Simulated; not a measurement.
Cell and atoms:

```cif
data_structure
_symmetry_space_group_name_H-M 'P 1'
_symmetry_Int_Tables_number 1
_cell_length_a 3.9964
_cell_length_b 3.9964
_cell_length_c 3.9964
_cell_angle_alpha 90.000
_cell_angle_beta 90.000
_cell_angle_gamma 90.000
_cell_volume 63.83
loop_
_atom_site_label
_atom_site_type_symbol
_atom_site_fract_x
_atom_site_fract_y
_atom_site_fract_z
_atom_site_occupancy
Pt1 Pt 0.00000 0.00000 0.00000 1
Pt2 Pt 0.00000 0.50000 0.50000 1
Pt3 Pt 0.50000 0.00000 0.50000 1
Pt4 Pt 0.50000 0.50000 0.00000 1
```

Q: Characterise the structure given above.

A: The element is platinum. Its lattice is face-centred cubic, its space group Fm-3m (No. 225). The prototype is face-centred cubic (Cu type). The cell holds four atoms. About every Pt there are twelve Pt in a cuboctahedral arrangement at 2.83 Å. The bonds build a three-dimensional framework.

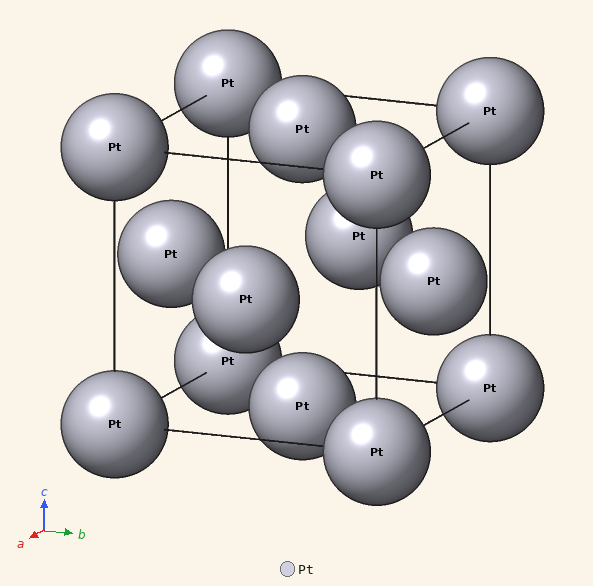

The figure gives a spheres-only picture of the atoms, viewed slightly off an axis. The frame is the conventional unit cell; atoms at its boundary are shown with their periodic copies. Colours: platinum light grey.

Starting structure: a measured structure from the Crystallography Open Database. Later steps of the study changed the cell or its atoms. The program was used for an electronic-structure calculation on it.

At this level of theory the cell isn't at rest (stretched, at -15 GPa), so its distances can differ from those at equilibrium, the more so the softer the solid.

Cost: the PBEsol single point behind this (2 atoms in its input) took 22 s of wall time on one thread of Intel Xeon Platinum 8259CL (Skylake/Cascade Lake), with a peak memory of 0.53 GiB. Command: `dft run input.yaml --threads 1 --pin off --max-ram 2560MiB --backend cpu --events-out ev --progress --plain --runs-dir out`. The host was shared with other jobs. The program was a development build.
